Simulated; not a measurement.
**ZnSe: single-point calculation (part 2 of 2)**

ZnSe (slab, 16 atoms in the cell); DFT PBE, scalar-relativistic, plane waves, PAW, no spin polarisation; cutoff 420 eV, 2×2×1 k-mesh, Gaussian smearing of 0.05 eV. The structure derives from an entry of the Crystallography Open Database. It belongs to a series of runs on one base structure; here: the slab at its places in the relaxed adsorbed structure.

Geometry of the input (Å; fractional positions):
```
8.1060  0.0000  0.0000
-4.0530  7.0200  0.0000
0.0000  0.0000  24.4086
Se 0.5000  0.0000  0.3278
Se 0.5000  0.5000  0.3278
Se 0.0000  0.0000  0.3278
Se -0.0000  0.5000  0.3278
Zn 0.1667  0.8333  0.3616
Zn 0.1667  0.3333  0.3616
Zn 0.6667  0.8333  0.3616
Zn 0.6667  0.3333  0.3616
Se 0.7004  0.8994  0.4719
Se 0.6937  0.3779  0.4763
Se 0.1937  0.8873  0.4706
Se 0.1854  0.3802  0.4763
Zn 0.3630  0.7158  0.4556
Zn 0.3640  0.2286  0.4477
Zn 0.8522  0.7141  0.4565
Zn 0.8666  0.2318  0.4324
```

The program's output, continued:
```
  k-point 1: bands = ["-49.7506", "-49.7501", "-49.7462", "-49.7456", "-49.7437", "-49.7426", "-49.7311", "-49.7285", "-49.7283", "-49.7244", "-49.7118", "-49.7093", "-49.7074", "-49.7050", "-49.7034", "-49.6990", "-49.6936", "-49.6917", "-49.6914", "-49.6839", "-48.8982", "-48.8968", "-48.8704", "-48.8401", "-48.8387", "-48.7218", "-48.7210", "-48.6904", "-48.6796", "-48.6735", "-48.6182", "-48.6149", "-48.6122", "-48.6088", "-48.5820", "-48.5750", "-48.5661", "-48.5592", "-48.5587", "-48.5516", "-15.4493", "-15.4273", "-15.1328", "-15.1267", "-14.2990", "-14.0915", "-13.9727", "-13.8199", "-9.6207", "-9.5799", "-9.5765", "-9.5258", "-9.5025", "-9.4660", "-9.4642", "-9.4188", "-9.4186", "-9.3956", "-9.3805", "-9.3569", "-9.3512", "-9.3165", "-9.3106", "-9.2962", "-9.2921", "-9.2322", "-9.1855", "-9.1553", "-8.7267", "-8.6975", "-8.6768", "-8.6417", "-8.6191", "-8.5964", "-8.5407", "-8.5300", "-8.5199", "-8.5038", "-8.4656", "-8.4589", "-8.4372", "-8.3981", "-8.3622", "-8.3431", "-8.3166", "-8.2981", "-8.2643", "-8.2560", "-7.2514", "-7.2404", "-6.7249", "-6.5111", "-6.3884", "-6.3531", "-5.7210", "-5.5906", "-5.5354", "-5.5212", "-4.5750", "-4.3821", "-4.3543", "-4.3327", "-4.2716", "-4.1689", "-4.1082", "-4.0687", "-3.1922", "-3.0603", "-2.9623", "-2.9271", "-2.9203", "-2.7771", "-0.2424", "0.0580", "0.2073", "0.4932", "1.0061", "1.2106", "1.2197", "1.4273", "1.5017", "1.7400", "2.4378", "2.8033", "2.8701", "2.9950", "3.2524", "3.3736", "3.4922", "3.7048", "3.7266", "3.7913", "3.8265", "3.9236", "3.9515"]
  k-point 2: bands = ["-49.7506", "-49.7501", "-49.7462", "-49.7456", "-49.7437", "-49.7426", "-49.7311", "-49.7285", "-49.7283", "-49.7244", "-49.7118", "-49.7093", "-49.7074", "-49.7050", "-49.7034", "-49.6990", "-49.6936", "-49.6917", "-49.6914", "-49.6839", "-48.8982", "-48.8968", "-48.8704", "-48.8401", "-48.8387", "-48.7218", "-48.7210", "-48.6904", "-48.6796", "-48.6735", "-48.6182", "-48.6149", "-48.6122", "-48.6088", "-48.5820", "-48.5750", "-48.5661", "-48.5592", "-48.5587", "-48.5516", "-15.4441", "-15.4269", "-15.1391", "-15.1269", "-14.2826", "-14.1495", "-13.8931", "-13.8566", "-9.6072", "-9.5888", "-9.5549", "-9.5397", "-9.5004", "-9.4929", "-9.4528", "-9.4400", "-9.4146", "-9.3979", "-9.3855", "-9.3778", "-9.3285", "-9.3192", "-9.3052", "-9.3013", "-9.2810", "-9.2503", "-9.1493", "-9.1452", "-8.7614", "-8.7242", "-8.6360", "-8.6296", "-8.5846", "-8.5744", "-8.5675", "-8.5567", "-8.5307", "-8.5270", "-8.4673", "-8.4642", "-8.3950", "-8.3828", "-8.3396", "-8.3380", "-8.3225", "-8.3202", "-8.2792", "-8.2689", "-7.3074", "-7.2976", "-6.5688", "-6.4704", "-6.3384", "-6.3125", "-5.8412", "-5.7308", "-5.5520", "-5.4566", "-4.4971", "-4.4745", "-4.3338", "-4.3083", "-4.2088", "-4.1805", "-4.1046", "-4.0616", "-3.2113", "-3.0894", "-2.9551", "-2.9139", "-2.8425", "-2.8265", "-0.3920", "-0.0911", "0.2548", "0.3081", "0.7940", "0.9382", "1.6179", "1.6341", "1.8762", "1.9071", "2.6553", "2.8020", "2.8423", "2.9437", "3.2548", "3.3145", "3.4296", "3.5082", "3.7349", "3.7928", "3.8822", "3.9663", "4.0590"]
  k-point 3: bands = ["-49.7506", "-49.7501", "-49.7462", "-49.7456", "-49.7437", "-49.7426", "-49.7311", "-49.7285", "-49.7283", "-49.7244", "-49.7118", "-49.7093", "-49.7074", "-49.7050", "-49.7034", "-49.6990", "-49.6936", "-49.6917", "-49.6914", "-49.6839", "-48.8982", "-48.8968", "-48.8704", "-48.8401", "-48.8387", "-48.7218", "-48.7210", "-48.6904", "-48.6796", "-48.6735", "-48.6182", "-48.6149", "-48.6122", "-48.6088", "-48.5820", "-48.5750", "-48.5661", "-48.5592", "-48.5587", "-48.5516", "-15.4465", "-15.4238", "-15.1426", "-15.1242", "-14.2835", "-14.1474", "-13.8985", "-13.8525", "-9.6070", "-9.5885", "-9.5569", "-9.5372", "-9.5016", "-9.4929", "-9.4519", "-9.4413", "-9.4147", "-9.3977", "-9.3859", "-9.3772", "-9.3278", "-9.3169", "-9.3058", "-9.3028", "-9.2812", "-9.2502", "-9.1508", "-9.1434", "-8.7613", "-8.7245", "-8.6348", "-8.6310", "-8.5842", "-8.5749", "-8.5679", "-8.5561", "-8.5310", "-8.5268", "-8.4671", "-8.4643", "-8.3953", "-8.3824", "-8.3394", "-8.3382", "-8.3223", "-8.3203", "-8.2796", "-8.2685", "-7.3112", "-7.2918", "-6.5683", "-6.4749", "-6.3361", "-6.3091", "-5.8494", "-5.7249", "-5.5591", "-5.4542", "-4.4978", "-4.4725", "-4.3355", "-4.3064", "-4.2071", "-4.1846", "-4.1025", "-4.0607", "-3.2112", "-3.0886", "-2.9577", "-2.9131", "-2.8465", "-2.8223", "-0.3861", "-0.0933", "0.2667", "0.2976", "0.7942", "0.9408", "1.6172", "1.6372", "1.8759", "1.9021", "2.6425", "2.8050", "2.8429", "2.9543", "3.2484", "3.3239", "3.4214", "3.5128", "3.7336", "3.7952", "3.8778", "3.9691", "4.0506"]
```

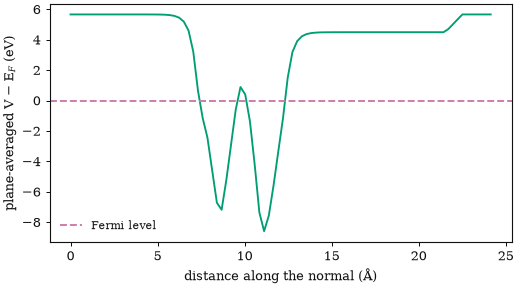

**Figure 1.** Plane average of the electrostatic potential energy of an electron across the cell, from the Fermi level. The vacuum level lies 4.49 eV above the Fermi level on the upper side and 5.66 eV on the lower.

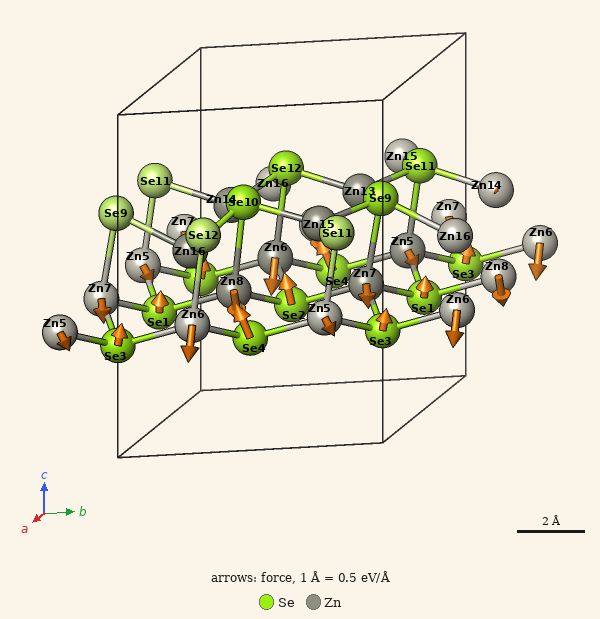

**Figure 2.** Forces on the atoms as orange arrows (ball-and-stick view of the cell of the calculation, with the vacuum cut short, seen slightly off an axis; neighbours outside the cell are drawn fainter; atoms are numbered from 1 in the order of the input); the smallest are left out. The largest act on Zn6 (0.58 eV/Å); Zn8 (0.57 eV/Å); Se4 (0.56 eV/Å); Se2 (0.51 eV/Å), among others. The geometry is not a stationary point of this energy.

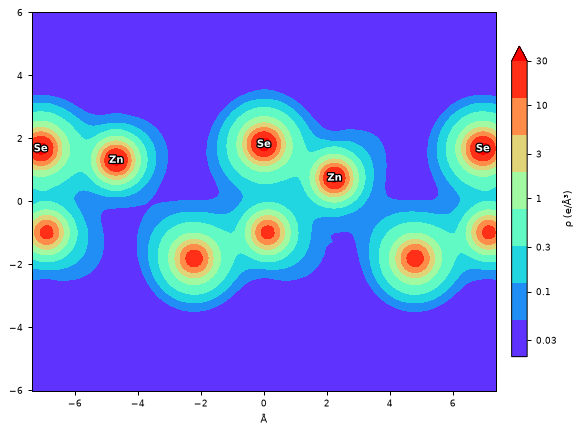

**Figure 3.** Valence pseudo-density on the (110) plane of the calculation cell, a cut from vacuum to vacuum. Zn–Se (2.42 Å): ρ is about 0.49 e/Å³ halfway. Zn–Se (2.48 Å): ρ at the midpoint is about 0.44 e/Å³. The density dies away to nearly zero in the vacuum. The plotted fields are those of the smooth pseudo-waves, so they aren't physical inside the PAW spheres.

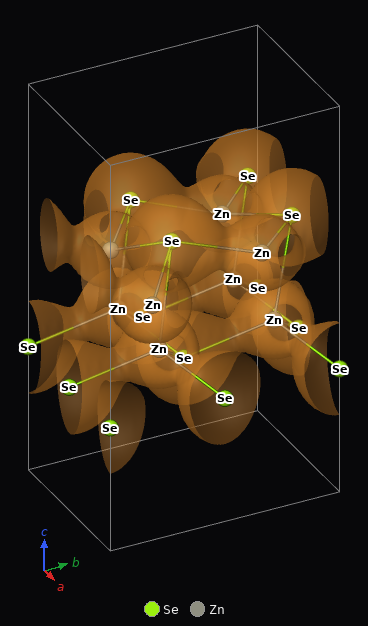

**Figure 4.** Isosurface of the valence pseudo-density at 0.3 e/Å³ (orange), seen slightly off an axis. Sticks mark near contacts. At this value the density is joined into sheets; it holds about 85 % of the electrons treated as valence. It is pinched off along the Zn–Se (2.69 Å) contacts. On the grid the lowest density along these lines, outside the cores, is 0.47 e/Å³ (Zn–Se, 2.40 Å), 0.42 e/Å³ (Zn–Se, 2.46 Å), 0.37 e/Å³ (Zn–Se, 2.53 Å) and 0.25 e/Å³ (Zn–Se, 2.69 Å).

Key numbers:

| quantity | value |
| --- | --- |
| outcome | converged |
| electrons treated | 224 |
| free energy | −70312.4291 eV |
| vacuum level above the Fermi level, top face | 4.49 eV |
| vacuum level above the Fermi level, bottom face | 5.66 eV |
| Fermi energy | −1.797 eV |
| gap on the k-point mesh | 0.96 eV |
| vacuum level above the Fermi level (upper face) | 4.49 eV |
| largest force (length of the vector) | 0.582 eV/Å |
| hardware | 4 threads of Intel Xeon @ 2.50GHz (Skylake/Cascade Lake), 189 GiB of memory available, shared host |
| wall time | 31 s (CPU time 1.8 min) |
| peak memory | 3.6 GiB |
